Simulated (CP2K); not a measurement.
**Run report: MgCdTe$_{2}$, single-point calculation**

- system: MgCdTe$_{2}$ (4 atoms in the cell)
- method: with the settings of its input (CP2K 2026.2)

The structure derives from a Materials Project entry. The geometry comes from this level: r2SCAN. It belongs to a series of runs on one base structure; here: ALPHA = 0.6.

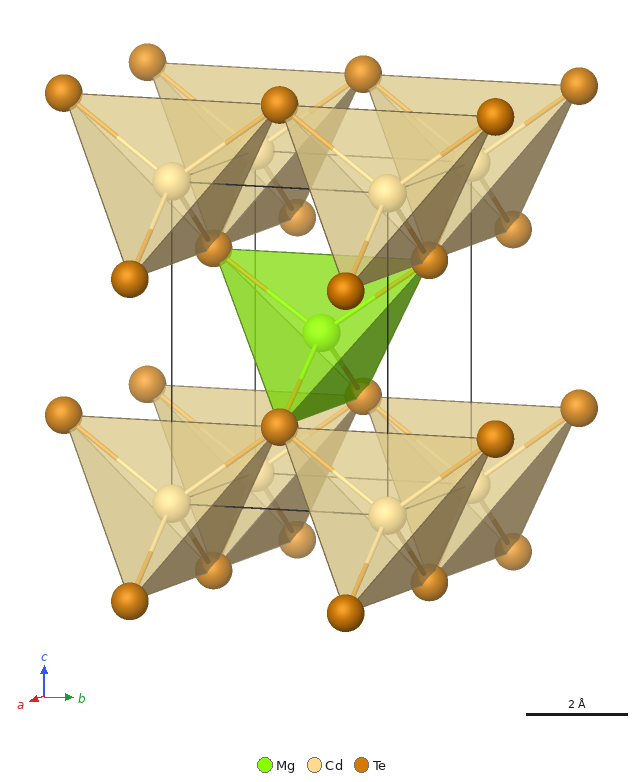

*The structure as given in the input (polyhedral view of the cell of the calculation, seen slightly off an axis; polyhedra are completed across the faces of the cell).*

The input:
```
&GLOBAL
 PROJECT run
 RUN_TYPE ENERGY_FORCE
 PRINT_LEVEL LOW
&END GLOBAL
&FORCE_EVAL
 METHOD QS
 STRESS_TENSOR ANALYTICAL
 &DFT
  BASIS_SET_FILE_NAME BASIS_MOLOPT
  POTENTIAL_FILE_NAME GTH_POTENTIALS
  &QS
   EXTRAPOLATION USE_GUESS
  &END QS
  &MGRID
   CUTOFF 700
   REL_CUTOFF 50
  &END MGRID
  &XC
   &XC_FUNCTIONAL PBE
   &END XC_FUNCTIONAL
  &END XC
  &KPOINTS
   SCHEME MONKHORST-PACK 5 5 3
   SYMMETRY F
   FULL_GRID F
  &END KPOINTS
  &SCF
   ADDED_MOS 10
   EPS_SCF 1e-6
   MAX_SCF 80
   &DIAGONALIZATION
   &END DIAGONALIZATION
   &MIXING
    METHOD BROYDEN_MIXING
    ALPHA 0.6
   &END MIXING
   &SMEAR
    METHOD FERMI_DIRAC
    ELECTRONIC_TEMPERATURE [K] 232
   &END SMEAR
   &PRINT
    &ITERATION_INFO
    &END ITERATION_INFO
   &END PRINT
  &END SCF
  &PRINT
   &BAND_STRUCTURE
    FILE_NAME bands.bs
    ADDED_MOS 6
    &KPOINT_SET
     UNITS B_VECTOR
     SPECIAL_POINT 0.00000000 0.00000000 0.00000000
     NPOINTS 0
    &END KPOINT_SET
    &KPOINT_SET
     UNITS B_VECTOR
     SPECIAL_POINT 0.00000000 0.50000000 0.00000000
     NPOINTS 0
    &END KPOINT_SET
    &KPOINT_SET
     UNITS B_VECTOR
     SPECIAL_POINT 0.50000000 0.50000000 0.00000000
     NPOINTS 0
    &END KPOINT_SET
    &KPOINT_SET
     UNITS B_VECTOR
     SPECIAL_POINT 0.00000000 0.00000000 0.50000000
     NPOINTS 0
    &END KPOINT_SET
    &KPOINT_SET
     UNITS B_VECTOR
     SPECIAL_POINT 0.00000000 0.50000000 0.50000000
     NPOINTS 0
    &END KPOINT_SET
    &KPOINT_SET
     UNITS B_VECTOR
     SPECIAL_POINT 0.50000000 0.50000000 0.50000000
     NPOINTS 0
    &END KPOINT_SET
   &END BAND_STRUCTURE
  &END PRINT
 &END DFT
 &SUBSYS
  &CELL
   A 4.61297242 0.00000000 0.00000000
   B -0.00000000 4.61297242 0.00000000
   C -0.00000000 0.00000000 6.48564409
  &END CELL
  &COORD
   SCALED
   Mg 0.50000000 0.50000000 0.50000000
   Cd 0.00000000 0.00000000 -0.00000000
   Te 0.00000000 0.50000000 0.25569838
   Te 0.50000000 -0.00000000 0.74430162
  &END COORD
  &KIND Mg
   BASIS_SET SZV-MOLOPT-SR-GTH
   POTENTIAL GTH-PBE
  &END KIND
  &KIND Cd
   BASIS_SET SZV-MOLOPT-SR-GTH
   POTENTIAL GTH-PBE
  &END KIND
  &KIND Te
   BASIS_SET SZV-MOLOPT-SR-GTH
   POTENTIAL GTH-PBE
  &END KIND
 &END SUBSYS
 &PRINT
  &STRESS_TENSOR
  &END STRESS_TENSOR
  &FORCES
  &END FORCES
 &END PRINT
&END FORCE_EVAL
```

Run as:
```bash
cp2k.psmp -i run.inp
```

The program's output:
```
awedfh

 CP2K| version string:                                       CP2K version 2026.2
 CP2K|            -lib tblite libvori libbqb
 CP2K| Input file name                                                   run.inp

 GLOBAL| Force Environment number                                              1
 GLOBAL| Cholesky decomposition library                                ScaLAPACK
 GLOBAL| Direct generalized diagonalization requested                          F
 GLOBAL| Matrix multiplication library                                 ScaLAPACK

 GENERATE|  Preliminary Number of Bonds generated:                             0
 GENERATE|  Achieved consistency in connectivity generation.

 *******************************************************************************
 *******************************************************************************
 **                                                                           **
 **     #####                         ##              ##                      **
 **    ##   ##            ##          ##              ##                      **
 **   ##     ##                       ##            ######                    **
 **   ##     ##  ##   ##  ##   #####  ##  ##   ####   ##    #####    #####    **
 **   ##     ##  ##   ##  ##  ##      ## ##   ##      ##   ##   ##  ##   ##   **
 **   ##  ## ##  ##   ##  ##  ##      ####     ###    ##   ######   ######    **
 **    ##  ###   ##   ##  ##  ##      ## ##      ##   ##   ##       ##        **
 **     #######   #####   ##   #####  ##  ##  ####    ##    #####   ##        **
 **           ##                                                    ##        **
 **                                                                           **
 **                                                ... make the atoms dance   **
 **                                                                           **
 **                      J. Chem. Phys. 152, 194103 (2020)                    **
 **                                                                           **
 *******************************************************************************

 *** available. The full set of unoccupied MOs will be used. Use           ***
 *** 'ADDED_MOS -1' to always use all available MOs and to get rid of this ***
 *** warning.                                                              ***

 TOTAL NUMBERS AND MAXIMUM NUMBERS

  Total number of            - Atomic kinds:                                   3
                             - Atoms:                                          4
                             - Shell sets:                                     4
                             - Shells:                                        10
                             - Primitive Cartesian functions:                 22
                             - Cartesian basis functions:                     23
                             - Spherical basis functions:                     22

  Maximum angular momentum of- Orbital basis functions:                        2
                             - Local part of the GTH pseudopotential:          2
                             - Non-local part of the GTH pseudopotential:      4

 SCF PARAMETERS         Density guess:                                    ATOMIC
                        --------------------------------------------------------
                        max_scf:                                              80
                        max_scf_history:                                       0
                        max_diis:                                              4
                        --------------------------------------------------------
                        eps_scf:                                        1.00E-06
                        eps_scf_history:                                0.00E+00
                        eps_diis:                                       1.00E-01
                        eps_eigval:                                     1.00E-05
                        --------------------------------------------------------
                        level_shift [a.u.]:                             0.000000
                        added MOs                                         5    0
                        --------------------------------------------------------
                        Mixing method:                            BROYDEN_MIXING
                                                charge density mixing in g-space
                        --------------------------------------------------------
                        Smear method:                                FERMI_DIRAC
                        Electronic temperature [K]:                        232.0
                        Electronic temperature [a.u.]:                  7.35E-04
                        Accuracy threshold:                             1.00E-10
                        --------------------------------------------------------
                        No outer SCF

 Extrapolation method: initial_guess

 Number of electrons:                                                         34
 Number of occupied orbitals:                                                 17
 Number of molecular orbitals:                                                22

 Number of orbital functions:                                                 22
 Number of independent orbital functions:                                     22

 SCF WAVEFUNCTION OPTIMIZATION

  ------------------------------------------------------------------------------
     1 NoMix/Diag. 0.60E+00    0.3     1.58206978      -125.8004720888 -1.26E+02
     2 Broy./Diag. 0.60E+00    0.3     0.16592328      -125.6761829601  1.24E-01
     3 Broy./Diag. 0.60E+00    0.3     0.11946429      -125.6529116192  2.33E-02
     4 Broy./Diag. 0.60E+00    0.3     0.02391934      -125.6376764514  1.52E-02
     5 Broy./Diag. 0.60E+00    0.3     0.00200821      -125.6336804296  4.00E-03
     6 Broy./Diag. 0.60E+00    0.3     0.00012136      -125.6335306331  1.50E-04
     7 Broy./Diag. 0.60E+00    0.3     0.00006314      -125.6332564940  2.74E-04
     8 Broy./Diag. 0.60E+00    0.3     0.00000247      -125.6333081199 -5.16E-05
     9 Broy./Diag. 0.60E+00    0.3     0.00000201      -125.6333262926 -1.82E-05
    10 Broy./Diag. 0.60E+00    0.3     0.00000090      -125.6333249342  1.36E-06

  *** SCF run converged in    10 steps ***

  Electronic density on regular grids:        -34.0000012351       -0.0000012351
  Core density on regular grids:               33.9999999952       -0.0000000048
  Total charge density on r-space grids:       -0.0000012399
  Total charge density g-space grids:          -0.0000012399

  Overlap energy of the core charge distribution:               0.00000000081130
  Self energy of the core charge distribution:               -255.52742461695820
  Core Hamiltonian energy:                                     75.19351371068485
  Hartree energy:                                              73.70661235380736
  Exchange-correlation energy:                                -19.00602638256296
  Electronic entropic energy:                                  -0.00000000000000
  Fermi energy:                                                 0.14742256637238

  Total energy:                                              -125.63332493421767
  Total energy (extrapolated to T->0):                       -125.63332493421767

 KPOINTS| Band Structure Calculation
 KPOINTS| Number of k-point sets                                               6
 KPOINTS| Number of added MOs/bands                                            6
 KPOINTS| Number of k-points in set    1                                       1
 KPOINTS| In units of b-vector [2pi/Bohr]
 KPOINTS| Special point     1 not specifi     0.000000     0.000000     0.000000
 KPOINTS| Time for k-point line                                            0.001
 KPOINTS| Number of k-points in set    2                                       1
 KPOINTS| In units of b-vector [2pi/Bohr]
 KPOINTS| Special point     1 not specifi     0.000000     0.500000     0.000000
 KPOINTS| Time for k-point line                                            0.001
 KPOINTS| Number of k-points in set    3                                       1
 KPOINTS| In units of b-vector [2pi/Bohr]
 KPOINTS| Special point     1 not specifi     0.500000     0.500000     0.000000
 KPOINTS| Time for k-point line                                            0.001
 KPOINTS| Number of k-points in set    4                                       1
 KPOINTS| In units of b-vector [2pi/Bohr]
 KPOINTS| Special point     1 not specifi     0.000000     0.000000     0.500000
 KPOINTS| Time for k-point line                                            0.001
 KPOINTS| Number of k-points in set    5                                       1
 KPOINTS| In units of b-vector [2pi/Bohr]
 KPOINTS| Special point     1 not specifi     0.000000     0.500000     0.500000
 KPOINTS| Time for k-point line                                            0.001
 KPOINTS| Number of k-points in set    6                                       1
 KPOINTS| In units of b-vector [2pi/Bohr]
 KPOINTS| Special point     1 not specifi     0.500000     0.500000     0.500000
 KPOINTS| Time for k-point line                                            0.001

 ENERGY| Total FORCE_EVAL ( QS ) energy [hartree]           -125.633324135252877

 FORCES| Atomic forces [hartree/bohr]
 FORCES|   Atom     x               y               z               |f|
 FORCES|      1 -9.25616864E-12 -9.55135992E-12  3.77132597E-08   3.77132620E-08
 FORCES|      2  1.95503358E-09  1.52751843E-09  1.56550693E-07   1.56570351E-07
 FORCES|      3  1.24895285E-10 -1.75954000E-11  4.76220083E-04   4.76220083E-04
 FORCES|      4 -6.67850881E-11  1.34654411E-10 -4.76415635E-04   4.76415635E-04
 FORCES| Sum     2.00388761E-09  1.63502608E-09 -1.28790539E-09
 FORCES| Total atomic force                                       2.88921722E-09

 STRESS| Analytical stress tensor [bar]
 STRESS|                        x                   y                   z
 STRESS|      x        3.65421091024E+04   2.30871805817E-04   5.53233864449E-04
 STRESS|      y        2.30871805817E-04   3.65418362244E+04   2.43853410054E-04
 STRESS|      z        5.53233864449E-04   2.43853410054E-04   2.06822644999E+04
 STRESS| 1/3 Trace                                             3.12554032756E+04
 STRESS| Determinant                                           2.76173538657E+13

 STRESS| Eigenvectors and eigenvalues of the analytical stress tensor [bar]
 STRESS|                        1                   2                   3
 STRESS| Eigenvalues   2.06822644999E+04   3.65418362242E+04   3.65421091026E+04
 STRESS|      x          -0.000000034883     -0.000846061436      0.999999642090
 STRESS|      y          -0.000000015376      0.999999642090      0.000846061436
 STRESS|      z           1.000000000000      0.000000015346      0.000000034896
```

Results in brief:

```tsv
quantity	value
outcome	converged
space group (tolerance 0.01 Å)	P-4m2 (115)
electrons treated	34
free energy	−3418.6569 eV
band gap	1.32 eV
pressure	3.13 GPa
largest force (length of the vector)	0.024 eV/Å
hardware	2 threads of Arm Neoverse V2, 24 GiB of memory available, shared host
wall time	4.3 s (CPU time 7.6 s)
peak memory	0.47 GiB
```

Notes:

Settings chosen away from the usual ones: ALPHA = 0.6.
